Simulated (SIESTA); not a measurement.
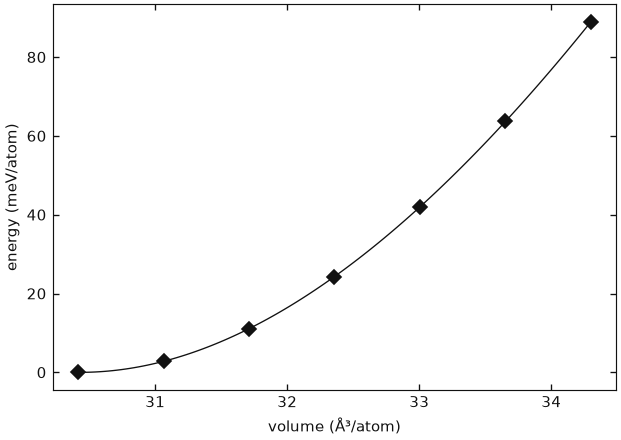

The picture above shows the energy against volume.

Calculation (SIESTA 5.4.2): DFT in numerical atomic orbitals with pseudopotentials, no spin polarisation; energies at scaled volumes of the given cell, shape and fractions fixed, counted from the fit's minimum, third-order Birch-Murnaghan fit. Level: LDA.

### For which of these solids was it computed?
A. Ta₂C, P-3m1 (No. 164)
B. HfTe₂, P-3m1 (No. 164)
C. InAs, F-43m (No. 216)

B, HfTe₂: energy from 0.00 meV/atom to 88.95 meV/atom, V0 30.43 Å³/atom, B0 70.8 GPa. The others give: InAs, energy from 0.28 meV/atom to 26.69 meV/atom, V0 27.69 Å³/atom, B0 59.9 GPa; Ta₂C, energy from 0.66 meV/atom to 87.59 meV/atom, V0 13.4 Å³/atom, B0 304 GPa.

For HfTe₂, limits of the calculation: the fit and the printed pressures may not fully agree, or the minimum may lie near the end of the range; mulliken charges of long orbitals; short basis over semicore shells; the atomic fractions, and in a volume scan the shape, are frozen while scaling, which makes layered, chain and framework solids too stiff.

For Ta₂C, limits of the calculation: mulliken charges of long orbitals; short basis over semicore shells; the atomic fractions, and in a volume scan the shape, are frozen while scaling, which makes layered, chain and framework solids too stiff.

Timing: 3 timed runs behind this (LDA equation of state; inputs of 2 to 3 atoms) needed 4 to 16 min of wall time each, on one thread of Arm Neoverse V1 or Intel Xeon Platinum 8259CL (Skylake/Cascade Lake). The hosts were shared, so the times are rough.
